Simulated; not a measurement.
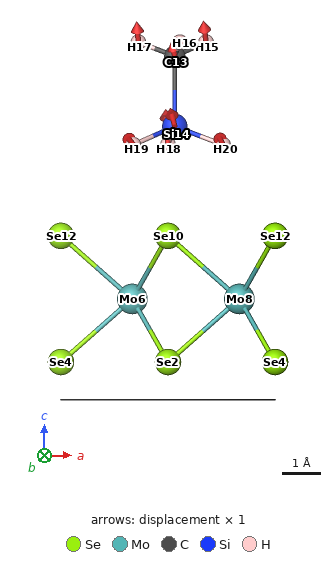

This is a constrained relaxation of a slab of composition SiMo4H6CSe8 (cut from the R3m phase). The starting structure is drawn; red arrows show the displacements, at their true length.

The picture is a ball-and-stick view of the cell of the calculation, outlined in the plane, without the vacuum (origin shifted), seen along the b axis.

Case: 1 MeSiH3 a cell, upright, over a top Se site. The slab is the (0 0 1) face of MoSe2 with MeSiH3 on it. 4 atoms are held fixed.

Method: DFT PBE+D3(BJ), scalar-relativistic, plane waves, PAW. Settings: plane-wave cutoff 420 eV; k-point mesh 3 × 3 × 1; occupations gaussian; smearing width 0.05 eV; no spin polarisation; dipole correction; atoms relaxed in a fixed cell; force threshold 0.04 eV/Å; at most 100 steps.

Q: Which element moves most?

A: Hydrogen: up to 1.14 Å, against 0.71 Å for silicon.

Q: What happened in the run?

A: After 9 geometry steps the energy has fallen by 0.372 eV per cell of the calculation. The largest force component goes from 0.8 to 0.022 eV/Å. An H atom moves most: 1.14 Å at 33° to the normal (+c side). By element the largest moves are H 1.14 Å, Si 0.71 Å, C 0.43 Å, Se 0.01 Å. Mo stays in place. The lattice vectors keep their values. Some distances before and after: H–Si 1.470 → 1.496 Å, C–Si 1.866 → 1.881 Å, C–H 1.109 → 1.099 Å, Mo–Se 2.529 → 2.524 Å.

Limits of the set-up: the periodic images lie only 6.6 Å apart, so the values are limited by the cell's size.

Run time: the PBE+D3(BJ) relaxation behind this (20 atoms in its input) took 3.3 min of wall time on 4 threads of Arm Neoverse V2, with a peak memory of 2.4 GiB. Command: `dft run input.yaml --threads 4 --pin off --max-ram 10240MiB --backend cpu --events-out ev --progress --plain --runs-dir out`. The host was shared, and the program was a development build.
